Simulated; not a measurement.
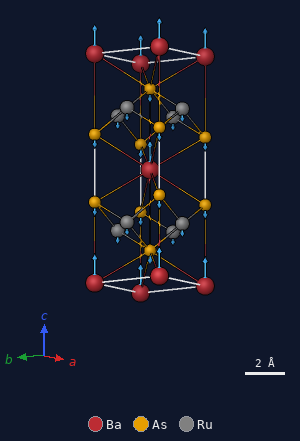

Phonons of solid BaAs₂Ru₂, at the zone centre. The optical levels lie at 81 (×2), 95, 145 (×2), 177, 229, 253, 261 (×2), 280 (×2) cm⁻¹. One mode is drawn. The blue arrows give the relative displacements of the atoms. A ball-and-stick model of the conventional cell (2 times the calculation's cell), seen from a free direction. Lengths and directions refer to the drawn axes.

Theory: DFT PBEsol, scalar-relativistic, plane waves, PAW. (plane-wave cutoff 420 eV; k-point mesh 12 × 12 × 12; occupations fermi dirac; smearing width 0.15 eV; no spin polarisation)

The frequencies depend somewhat on the k-mesh and the smearing.

Question: To which level does it belong?

Answer: The level at 95 cm⁻¹. This is the A₂u mode, optical level 2 of 8, counted from below, infrared-active by symmetry. The Ba sublattice moves against the As and Ru sublattices, along c; the kinetic energy is shared as Ba 72 %, Ru 14 %, As 14 %. In this calculation the crystal has no gap, so free carriers would screen its infrared response.

The PBEsol phonon run behind this took 11 min (wall time) on 2 threads of Arm Neoverse V2, with a peak memory of 4.1 GiB. The command was `dft run input.yaml --threads 2 --pin off --max-ram 7168MiB --backend cpu --events-out ev --progress --plain --runs-dir out`. The host was shared with other jobs. The program was a development build.
